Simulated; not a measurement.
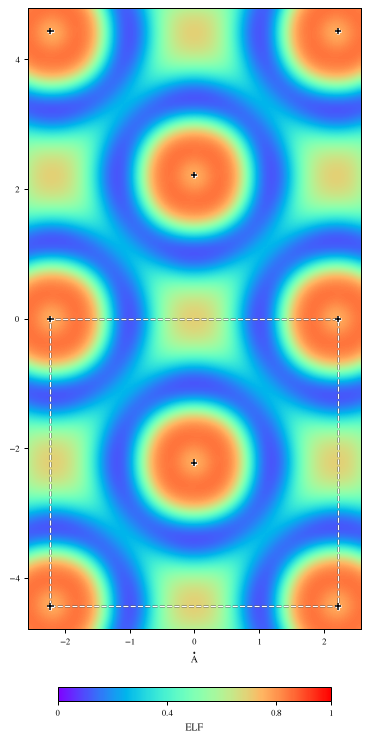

The electron localisation function on a plane through atoms (crosses mark nuclei in the plane).

Computed with an electronic-structure code, DFT, PBE, PAW with the program's default frozen-core files, scalar-relativistic.

Candidates:
A. GdTl3, a = 4.69 Å, b = 4.69 Å, c = 4.69 Å, α = 90.00°, β = 90.00°, γ = 90.00°. Space group Pm-3m; computed pressure about 4 GPa in this cell; spin-polarised.
B. ZrIr, a = 3.32 Å, b = 3.32 Å, c = 3.32 Å, α = 90.00°, β = 90.00°, γ = 90.00°. Space group Pm-3m; computed pressure about −2 GPa in this cell; spin-polarised.
C. Hf, a = 4.44 Å, b = 4.44 Å, c = 4.44 Å, α = 90.00°, β = 90.00°, γ = 90.00°. Space group Fm-3m; computed pressure about 4 GPa in this cell; spin-polarised.

Which system is this?

Answer. Candidate C: Hf on the (010) plane of the conventional cell, which holds Hf. Hf–Hf (3.14 Å): the ELF is about 0.25 at the midpoint; no shared electron pair shows on this line.

Run times: 3 timed runs behind this took 7.8 to 12 s of wall time each, on 1 to 2 threads of various Arm Neoverse and Intel Xeon processors. The hosts were shared, so the times are rough. The program was a development build.
